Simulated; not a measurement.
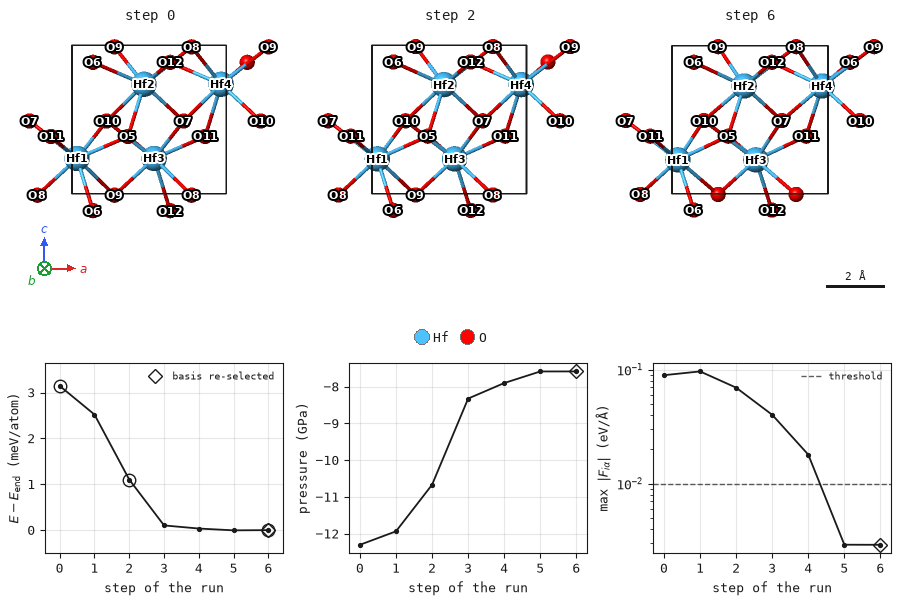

Frames of a relaxation of a crystal of HfO₂ (set up in Pca2_1), marked on the history of the run. The picture is a ball-and-stick view of the cell of the calculation, seen along the b axis.

Case: volume × 1.06, shape and atoms relaxed.

These are results of an electronic-structure code, DFT r2SCAN, scalar-relativistic, plane waves, PAW, not measurements. Settings: plane-wave cutoff 500 eV; k-point mesh 6 × 6 × 6; occupations gaussian; smearing width 0.02 eV; no spin polarisation; cell relaxed at fixed volume; force threshold 0.01 eV/Å; at most 30 steps.

Q: Describe the path.

A: The largest moves relative to the cell, 0.13 Å, are those of O7, O8, O9 and O10. O8 goes along [3 2 1]. By element the largest moves are O 0.13 Å, Hf 0.05 Å. The drawn cell changes at constant volume: a 5.361 → 5.423 Å (+1.2 %), b 5.120 → 5.079 Å (−0.8 %), c 5.157 → 5.138 Å (−0.4 %). Near-neighbour distances that change, for instance: Hf1–O7 2.342 → 2.522 Å, Hf1–O10 2.152 → 2.100 Å, Hf1–O8 2.143 → 2.095 Å, Hf1–O6 2.161 → 2.116 Å. Bond angles that change, for instance: Hf1–O8–Hf4 111.1° → 115.7°, Hf2–O8–Hf3 99.9° → 95.7°, Hf1–O8–Hf3 108.8° → 112.8°. The space group stays Pca2_1 (No. 29). After 5 accepted moves (6 points after the start) the energy has fallen by 3.1 meV per atom. Largest force component: 0.09 eV/Å at the start, 0.0029 eV/Å at the end. The pressure goes from −12.30 to −7.59 GPa. The SCF was repeated once at an unchanged geometry on a basis and grid sized afresh for the cell, which shifted the energy by less than 0.05 meV per atom at most. Cost: 2.8 min on 4 threads of Oxide Virtual Turin-like Processor (Zen 5) (shared host), peak memory 1.3 GiB. Energy changes below include the shifts from bases selected anew. From step 0 to 2: O atoms move most (0.05 Å), energy −2.0 meV per atom. From step 2 to 6: O atoms move most (0.08 Å), energy −1.1 meV per atom.

```
step  E − E(0), meV/atom  largest force component, eV/Å  pressure, GPa                      note
   0                0.00                         0.0896         -12.30                          
   1               -0.62                         0.0967         -11.94                          
   2               -2.04                         0.0696         -10.67                          
   3               -3.04                         0.0402          -8.32                          
   4               -3.11                         0.0180          -7.90                          
   5               -3.15                         0.0029          -7.59                          
   6               -3.14                         0.0029          -7.59  same geometry, new basis
```
